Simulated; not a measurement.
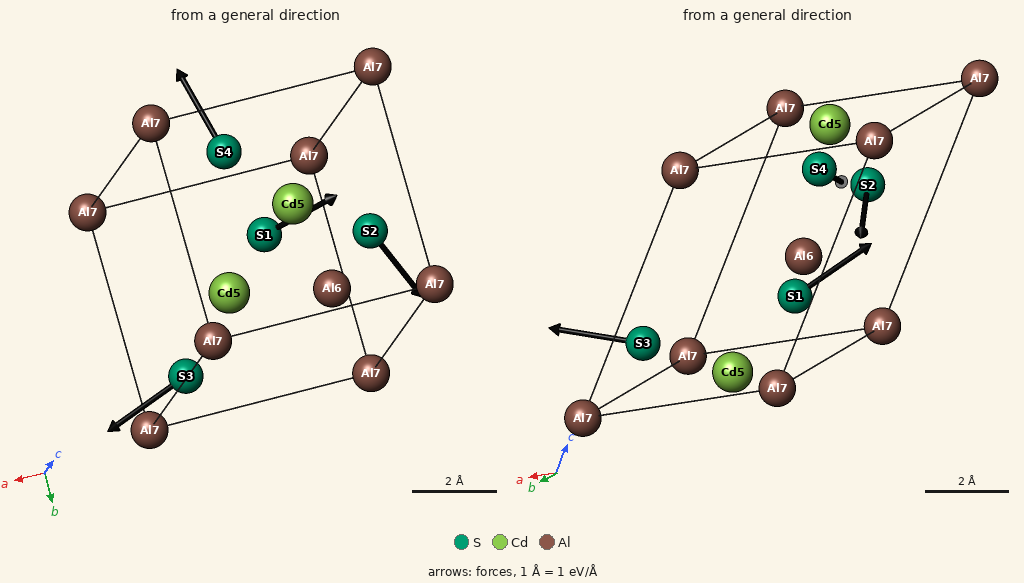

Drawn in the spheres-only manner and seen from two general directions. Thin lines show the cell (the run's own, in a reduced setting), with boundary atoms drawn in all their periodic places. The arrows are the computed forces on the atoms.

System: Al₂CdS₄. The numbers come from an electronic-structure code, DFT, PAW plane waves, r2SCAN, using 500 eV cutoff, k-points about 0.26 Å⁻¹ apart, Fermi-Dirac smearing of 0.075 eV, no spin polarisation.

Would an optimiser stop at this geometry?

Answer. No. The atoms still feel forces of up to about 2 eV/Å, far above a usual threshold of 0.01 to 0.03 eV/Å.

Which atom is furthest from force balance?

Answer. All S atoms, about 2 eV/Å.

Where the cell comes from: a structure as deposited in the Crystallography Open Database, scaled to 99.6 % of the listed volume. No relaxation was applied. It went into a calculation with the program.

The run behind this (7 atoms in its input) needed 2.1 min of wall time on one thread (processor not recorded). The program was a development build.
